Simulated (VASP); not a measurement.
## SbAs: density-of-states run

SbAs (P1, 2 atoms in the cell), computed with Kohn-Sham DFT of a periodic cell, SCAN with rVV10, VASP PAW PBE potentials, recommended, no spin polarisation (VASP 6.6.1).

The structure derives from an entry of the Crystallography Open Database. It belongs to a series of runs on one base structure; here: atoms moved at random by about 0.1 A.

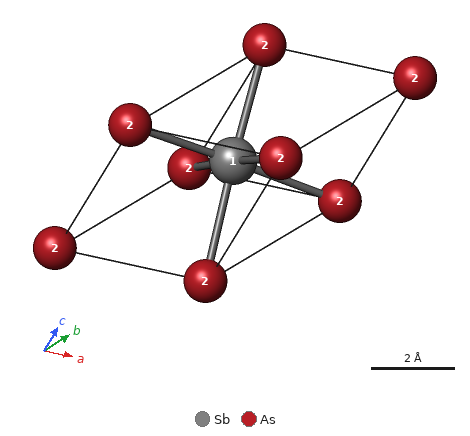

Figure 1. The structure (ball-and-stick view of the reduced cell, seen at an oblique angle; atoms are numbered from 1 in the order of the input).

Results in brief:

```tsv
quantity	value
outcome	converged
space group (tolerance 0.01 Å)	P1 (1)
electrons treated	10
free energy	−57.1407 eV
Fermi energy of the self-consistent step	6.229 eV
gap on the k-point mesh	none (metallic)
pressure	−3.14 GPa
largest force (length of the vector)	0.329 eV/Å
hardware	1 thread of Intel Xeon (Granite Rapids), 176 GiB of memory available, shared host
wall time	4.8 min
peak memory	0.45 GiB
```

INCAR:
```
SYSTEM = SbAs
PREC = Accurate
ENCUT = 520
EDIFF = 1E-6
ISMEAR = -5
SIGMA = 0.05
LREAL = .FALSE.
LASPH = .TRUE.
NELM = 60
ALGO = Normal
ISIF = 2
LWAVE = .FALSE.
LCHARG = .FALSE.
METAGGA = SCAN
LMIXTAU = .TRUE.
LUSE_VDW = .TRUE.
IVDW_NL = 2
BPARAM = 15.7
CPARAM = 0.0093
LORBIT = 11
NBANDS = 12
NEDOS = 2001
```

KPOINTS:
```
Automatic mesh
0
G
  8 8 8
  0 0 0
```

POSCAR:
```
SbAs
1.0
    2.0127500000      1.1620617543      3.6123333333
   -2.0127500000      1.1620617543      3.6123333333
    0.0000000000     -2.3241235086      3.6123333333
Sb As
1 1
Cartesian
    0.0295411317     -0.1187754940      5.4475070366
    0.0431131050     -0.0224928673      0.0322509120
```

Launch command:
```bash
cat potpaw_PBE.64/Sb/POTCAR potpaw_PBE.64/As/POTCAR > POTCAR
mpirun -np 1 vasp_std > vasp.out
```

OSZICAR:
```
N       E                     dE             d eps       ncg     rms          rms(c)
DAV:   1    -0.238260692990E+02   -0.23826E+02   -0.40406E+03  6240   0.707E+02
DAV:   2    -0.568908006135E+02   -0.33065E+02   -0.32155E+02  8632   0.108E+02
DAV:   3    -0.584718063943E+02   -0.15810E+01   -0.15733E+01  7656   0.229E+01
DAV:   4    -0.584836090969E+02   -0.11803E-01   -0.11746E-01  7188   0.239E+00
DAV:   5    -0.584837031731E+02   -0.94076E-04   -0.93955E-04  7716   0.239E-01    0.224E+00
DAV:   6    -0.572258473928E+02    0.12579E+01   -0.17219E+00  6608   0.583E+00    0.160E+00
DAV:   7    -0.571411294766E+02    0.84718E-01   -0.37654E-01  6268   0.460E+00    0.783E-01
DAV:   8    -0.571510633683E+02   -0.99339E-02   -0.30869E-01  6272   0.559E+00    0.367E-01
DAV:   9    -0.571512702995E+02   -0.20693E-03   -0.26278E-01  6240   0.414E+00    0.148E-01
DAV:  10    -0.571442643066E+02    0.70060E-02   -0.61750E-02  6528   0.216E+00    0.204E-01
DAV:  11    -0.571435206478E+02    0.74366E-03   -0.22075E-03  7572   0.386E-01    0.160E-01
DAV:  12    -0.571404788807E+02    0.30418E-02   -0.14464E-02  6372   0.746E-01    0.256E-02
DAV:  13    -0.571409953558E+02   -0.51648E-03   -0.50198E-03  6380   0.643E-01    0.552E-02
DAV:  14    -0.571411584080E+02   -0.16305E-03   -0.38991E-04  7476   0.153E-01    0.641E-02
DAV:  15    -0.571411317629E+02    0.26645E-04   -0.10885E-04  6620   0.933E-02    0.601E-02
DAV:  16    -0.571407851582E+02    0.34660E-03   -0.15787E-03  6316   0.266E-01    0.214E-02
DAV:  17    -0.571406948156E+02    0.90343E-04   -0.17235E-04  6996   0.115E-01    0.123E-02
DAV:  18    -0.571406540909E+02    0.40725E-04   -0.69917E-05  6504   0.714E-02    0.539E-03
DAV:  19    -0.571406518151E+02    0.22758E-05   -0.34339E-05  6968   0.449E-02    0.151E-03
DAV:  20    -0.571406557023E+02   -0.38872E-05   -0.28225E-06  6948   0.144E-02    0.108E-03
DAV:  21    -0.571406576195E+02   -0.19173E-05   -0.13096E-06  6376   0.118E-02    0.607E-04
DAV:  22    -0.571406574839E+02    0.13565E-06   -0.71208E-08  3280   0.281E-03
   1 F= -.57140657E+02 E0= -.57140657E+02  d E =0.000000E+00
```

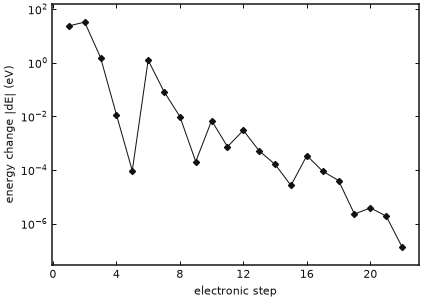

Figure 2. Convergence of the self-consistent field: energy change |dE| against the electronic step. It takes 22 electronic steps. The density is held fixed in the first few steps, and dE rises again when its update begins.

Parts of OUTCAR:
```
SYSTEM = SbAs
   PREC = Accurate
   ENCUT = 520
   EDIFF = 1E-6
   ISMEAR = -5
   LREAL = .FALSE.
   LASPH = .TRUE.
   NELM = 60
   ISIF = 2
   METAGGA = SCAN
   IVDW_NL = 2
   BPARAM = 15.7
   LORBIT = 11

 ion  position               nearest neighbor table
   1  0.493  0.478  0.537-   2 2.87   2 2.90   2 2.92   2 2.97   2 2.99   2 3.02
   2  0.010  0.989  0.009-   1 2.87   1 2.90   1 2.92   1 2.97   1 2.99   1 3.02

  LATTYP: Found a trigonal (rhomboedric) cell.
 ALAT       =     4.2954047765
 COS(alpha) =     0.5608615397

  Lattice vectors:

 A1 = (   2.0127500000,   1.1620617543,   3.6123333333)
 A2 = (  -2.0127500000,   1.1620617543,   3.6123333333)
 A3 = (   0.0000000000,  -2.3241235086,   3.6123333333)

Analysis of symmetry for initial positions (statically):
=====================================================================
 Subroutine PRICEL returns:
 Original cell was already a primitive cell.

 Routine SETGRP: Setting up the symmetry group for a
 trigonal (rhombohedral) supercell.

 Subroutine GETGRP returns: Found  1 space group operations
 (whereof  1 operations were pure point group operations)
 out of a pool of 12 trial point group operations.

The static configuration has the point symmetry C_1 .

Analysis of symmetry for dynamics (positions and initial velocities):
=====================================================================
 Subroutine PRICEL returns:
 Original cell was already a primitive cell.

 Routine SETGRP: Setting up the symmetry group for a
 trigonal (rhombohedral) supercell.

 Subroutine GETGRP returns: Found  1 space group operations
 (whereof  1 operations were pure point group operations)
 out of a pool of 12 trial point group operations.

The dynamic configuration has the point symmetry C_1 .

 Subroutine INISYM returns: Found  1 space group operations
 (whereof  1 operations are pure point group operations),
 and found     1 'primitive' translations

----------------------------------------------------------------------------------------

                                     Primitive cell

  volume of cell :      50.6942

  direct lattice vectors                    reciprocal lattice vectors
     2.012750000  1.162061754  3.612333333     0.248416346  0.143423244  0.092276460
    -2.012750000  1.162061754  3.612333333    -0.248416346  0.143423244  0.092276460
     0.000000000 -2.324123509  3.612333333     0.000000000 -0.286846488  0.092276460

  length of vectors
     4.295404777  4.295404777  4.295404777     0.301323502  0.301323502  0.301323502

  position of ions in fractional coordinates (direct lattice)
     0.492980000  0.478303000  0.536747000
     0.010460000  0.989040000  0.009428000

  ion indices of the primitive-cell ions
   primitive index   ion index
                 1           1
                 2           2

----------------------------------------------------------------------------------------

 KPOINTS: Automatic mesh

Automatic generation of k-mesh.
 Grid dimensions read from file:
 generate k-points for:    8    8    8

 Generating k-lattice:

  Cartesian coordinates                     Fractional coordinates (reciprocal lattice)
     0.031052043  0.017927906  0.011534558     0.125000000  0.000000000  0.000000000
    -0.031052043  0.017927906  0.011534558     0.000000000  0.125000000  0.000000000
     0.000000000 -0.035855811  0.011534558     0.000000000  0.000000000  0.125000000

  Length of vectors
     0.037665438  0.037665438  0.037665438

  Shift w.r.t. Gamma in fractional coordinates (k-lattice)
     0.000000000  0.000000000  0.000000000

 TETIRR: Found   1536 inequivalent tetrahedra from     3072

 Subroutine IBZKPT returns following result:
 ===========================================

 Found    260 irreducible k-points:

 Following reciprocal coordinates:
            Coordinates               Weight
  0.000000  0.000000  0.000000      1.000000
  0.125000  0.000000  0.000000      2.000000
  0.000000  0.125000  0.000000      2.000000
  0.000000  0.000000  0.125000      2.000000
  0.250000  0.000000  0.000000      2.000000
  0.000000  0.250000  0.000000      2.000000
  0.000000  0.000000  0.250000      2.000000
  0.375000  0.000000  0.000000      2.000000
  0.000000  0.375000  0.000000      2.000000
  0.000000  0.000000  0.375000      2.000000
  0.500000  0.000000  0.000000      1.000000
  0.000000  0.500000  0.000000      1.000000
  0.000000  0.000000  0.500000      1.000000
  0.125000  0.125000  0.000000      2.000000
 -0.125000 -0.000000 -0.125000      2.000000
  0.000000  0.125000  0.125000      2.000000
  0.250000  0.125000  0.000000      2.000000
 -0.250000 -0.000000 -0.125000      2.000000
  0.000000  0.250000  0.125000      2.000000
 -0.125000 -0.250000 -0.000000      2.000000
  0.125000  0.000000  0.250000      2.000000
 -0.000000 -0.125000 -0.250000      2.000000
  0.375000  0.125000  0.000000      2.000000
 -0.375000 -0.000000 -0.125000      2.000000
 [... further k-points ...]
   k-points           NKPTS =    260   k-points in BZ     NKDIM =    260   number of bands    NBANDS=     12
   number of dos      NEDOS =   2001   number of ions     NIONS =      2
   total plane-waves  NPLWV =  32768
   dimension x,y,z NGX =    32 NGY =   32 NGZ =   32
   dimension x,y,z NGXF=    64 NGYF=   64 NGZF=   64
   ions per type =               1   1
   NGX,Y,Z   is equivalent  to a cutoff of  12.39, 12.39, 12.39 a.u.
   NGXF,Y,Z  is equivalent  to a cutoff of  24.77, 24.77, 24.77 a.u.
 SYSTEM =  SbAs
   PREC   = accura    normal or accurate (medium, high low for compatibility)
   ISTART =      0    job   : 0-new  1-cont  2-samecut
   ICHARG =      2    charge: 1-file 2-atom 10-const
   ISPIN  =      1    spin polarized calculation?
   LNONCOLLINEAR =      F non collinear calculations
   LSORBIT =      F    spin-orbit coupling
   LASPH  =      T    aspherical Exc in radial PAW
   ENCUT  =  520.0 eV  38.22 Ry    6.18 a.u.   7.99  7.99  7.99*2*pi/ulx,y,z
   NELM   =     60;   NELMIN=  2; NELMDL= -5     # of ELM steps
   EDIFF  = 0.1E-05   stopping-criterion for ELM
   LREAL  =      F    real-space projection
   EDIFFG = 0.1E-04   stopping-criterion for IOM
   NSW    =      0    number of steps for IOM
   IBRION =     -1    ionic relax: 0-MD 1-quasi-New 2-CG
   NFREE  =      0    steps in history (QN), initial steepest desc. (CG)
   ISIF   =      2    stress and relaxation
   ISYM   =      2    0-nonsym 1-usesym 2-fastsym
   POTIM  = 0.5000    time-step for ionic-motion
   TEBEG  =    0.0;   TEEND  =   0.0 temperature during run
   PSTRESS=    0.0 pullay stress
   NELECT =      10.0000    total number of electrons
   NUPDOWN=      -1.0000    fix difference up-down
   EMIN   =  10.00;   EMAX   =-10.00  energy-range for DOS
   EFERMI =   0.00;   METHOD = LEGACY
   ISMEAR =    -5;   SIGMA  =   0.05  broadening in eV -4-tet -1-fermi 0-gaus
   EFERMI_NEDOS =   21; number of points for ismear=-14 and -15
   IALGO  =     38    algorithm
   IMIX   =      4    mixing-type and parameters
     AMIX     =   0.40;   BMIX     =  1.00
     AMIX_MAG =   1.60;   BMIX_MAG =  1.00
  volume/ion in A,a.u.               =      25.35       171.05
  Fermi-wavevector in a.u.,A,eV,Ry     =   0.952991  1.800892 12.356700  0.908192
  Thomas-Fermi vector in A             =   2.081605
   LORBIT       =     11    0 simple, 1 ext, 2 COOP (PROOUT), +10 PAW based schemes
   METAGGA = SCAN    functional components
   LHFCALC =     F    Hartree Fock is set to
   AEXX    =    0.0000 exact exchange contribution
   IVDW_NL    =     2    kernel type
   BPARAM     =15.7000
   IVDW    =     0    specifies the selected vdW correction
   LEPSILON=     F    determine dielectric tensor
   LRPA    =     F    only Hartree local field effects (RPA)
 non-spin polarized calculation
 Fermi weights with tetrahedron method with Bloechl corrections
  energy-cutoff  :      520.00
  volume of cell :       50.69
 maximum number of plane-waves:      1394
   NGX = 15   NGY = 15   NGZ = 15

 number of electron      10.0000000 magnetization

 number of electron       9.9999999 magnetization

 Free energy of the ion-electron system (eV)
  ---------------------------------------------------
  ext. energy  EPLUGINS =         0.00000000
  ---------------------------------------------------
  free energy    TOTEN  =       -57.14065748 eV

  energy without entropy =      -57.14065748  energy(sigma->0) =      -57.14065748

 E-fermi :   6.2287     XC(G=0): -10.3619     alpha+bet :-11.4130

 val. band max:        6.6209820100   @ k =   0.3750   0.2500   0.2500
 cond. band min:       5.7220576972   @ k =  -0.1250   0.5000   0.1250
 fundamental gap:     -0.8989243128
 Fermi energy:         6.2287365336

 k-point     1 :       0.0000    0.0000    0.0000
  band No.  band energies     occupation
      1      -7.6895      2.00000
      2       0.8493      2.00000
      3       3.6469      2.00000
      4       4.8829      2.00000
      5       4.8845      2.00000
      6       9.7564      0.00000
      7       9.7834      0.00000
      8      10.2872      0.00000
      9      11.2548      0.00000
     10      12.3994      0.00000
     11      12.4234      0.00000
     12      14.3814      0.00000

 k-point     2 :       0.1250    0.0000    0.0000
  band No.  band energies     occupation
      1      -7.4947      2.00000
      2       0.1772      2.00000
      3       3.8085      2.00000
      4       4.8752      2.00000
      5       5.0043      2.00000
      6       9.0166      0.00000
      7       9.0710      0.00000
      8       9.4988      0.00000
      9      11.7321      0.00000
     10      12.1118      0.00000
     11      12.8139      0.00000
     12      15.4535      0.00000

 k-point     3 :       0.0000    0.1250    0.0000
  band No.  band energies     occupation
      1      -7.4945      2.00000
      2       0.1748      2.00000
      3       3.8132      2.00000
      4       4.8738      2.00000
      5       5.0027      2.00000
      6       9.0144      0.00000
      7       9.0705      0.00000
      8       9.5084      0.00000
      9      11.7353      0.00000
     10      12.1006      0.00000
     11      12.8142      0.00000
     12      15.4500      0.00000

 k-point     4 :       0.0000    0.0000    0.1250
  band No.  band energies     occupation
      1      -7.4952      2.00000
      2       0.1824      2.00000
      3       3.7977      2.00000
      4       4.8784      2.00000
      5       5.0086      2.00000
      6       9.0400      0.00000
      7       9.0543      0.00000
      8       9.4769      0.00000
      9      11.7223      0.00000
     10      12.1369      0.00000
     11      12.8150      0.00000
     12      15.4607      0.00000

 k-point     5 :       0.2500    0.0000    0.0000
  band No.  band energies     occupation
      1      -6.9192      2.00000
      2      -1.2830      2.00000
      3       4.0475      2.00000
      4       4.9128      2.00000
      5       5.3052      2.00933
      6       7.6133     -0.00097
      7       7.8043      0.00000
      8       8.2906      0.00000
      9      12.2137      0.00000
     10      13.1881      0.00000
     11      14.0032      0.00000
     12      17.7103      0.00000

 [... the levels of 18 k-points are left out ...]

 k-point    24 :      -0.3750   -0.0000   -0.1250
  band No.  band energies     occupation
      1      -6.2164      2.00000
      2      -2.3367      2.00000
      3       3.3612      2.00000
      4       4.1148      2.00000
      5       4.7342      2.00993
      6       7.5742     -0.05313
      7       8.2289      0.00000
      8       8.9045      0.00000
      9      12.4279      0.00000
     10      14.3808      0.00000
     11      16.2359      0.00000
     12      17.5417      0.00000

 [... further k-points ...]

------------------------ aborting loop because EDIFF is reached ----------------------------------------

  FORCE on cell =-STRESS in cart. coord.  units (eV):
  Direction    XX          YY          ZZ          XY          YZ          ZX
  --------------------------------------------------------------------------------------
  -------------------------------------------------------------------------------------
  Total       -0.3024720     -0.1634228     -2.5121348      0.0138590     -0.0415333      0.0258873
  in kB       -9.5595556     -5.1649381    -79.3954128      0.4380105     -1.3126488      0.8181626
  external PRESSURE =     -31.3733022 kB  Pullay stress =       0.0000000 kB

 VOLUME and BASIS-vectors are now :
 -----------------------------------------------------------------------------
  energy-cutoff  :      520.00
  volume of cell :       50.69
      direct lattice vectors                 reciprocal lattice vectors
     2.012750000  1.162061754  3.612333333     0.248416346  0.143423244  0.092276460
    -2.012750000  1.162061754  3.612333333    -0.248416346  0.143423244  0.092276460
     0.000000000 -2.324123509  3.612333333     0.000000000 -0.286846488  0.092276460

 POSITION                                       TOTAL-FORCE (eV/Angst)
 -----------------------------------------------------------------------------------
      0.02954     -0.11878      5.44751        -0.052591     -0.324354      0.012088
     -1.96964      1.13957      3.64458         0.052591      0.324354     -0.012088
 -----------------------------------------------------------------------------------
    total drift:                                0.000209     -0.000087     -0.000140

  FREE ENERGIE OF THE ION-ELECTRON SYSTEM (eV)
  ---------------------------------------------------
  free  energy   TOTEN  =       -57.1406574839 eV

  energy  without entropy=      -57.1406574839  energy(sigma->0) =      -57.14065748

 total charge

# of ion       s       p       d       tot
------------------------------------------
    1        1.223   1.056   0.042   2.321
    2        1.295   1.348   0.035   2.677
--------------------------------------------------
tot          2.518   2.404   0.076   4.998
```

CONTCAR:
```
SbAs
   1.00000000000000
     2.0127500000000000    1.1620617543000000    3.6123333333000001
    -2.0127500000000000    1.1620617543000000    3.6123333333000001
     0.0000000000000000   -2.3241235086000001    3.6123333333000001
  Sb              As
     1     1
Direct
     0.4929799999815856    0.4783030000064272    0.5367470000074519
     0.0104600000023538    0.9890400000023547    0.0094279999953741

  0.00000000E+00  0.00000000E+00  0.00000000E+00
  0.00000000E+00  0.00000000E+00  0.00000000E+00
```

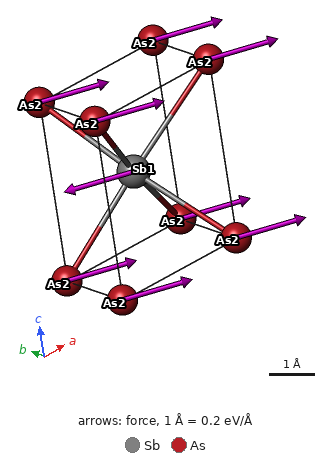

Figure 3. Forces on the atoms as pink arrows (ball-and-stick view of the reduced cell, seen slightly off an axis; atoms are numbered from 1 in the order of the input). The largest act on Sb1 (0.33 eV/Å); As2 (0.33 eV/Å). The geometry is not a stationary point of this energy.

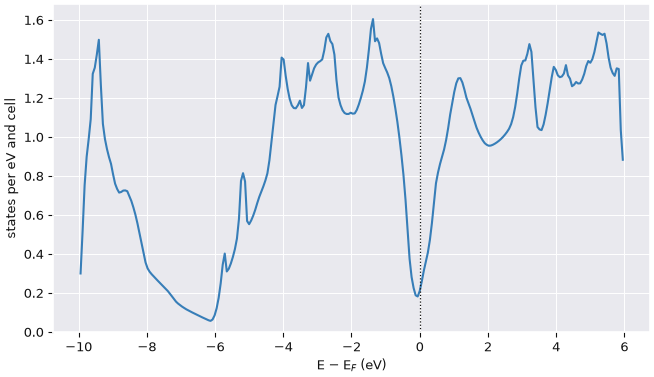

Figure 4. Density of states from the levels on the mesh of the run, whose fine structure reflects that mesh, with energies from the Fermi level of the run. At the top of the window the curve may fall because the computed bands end.
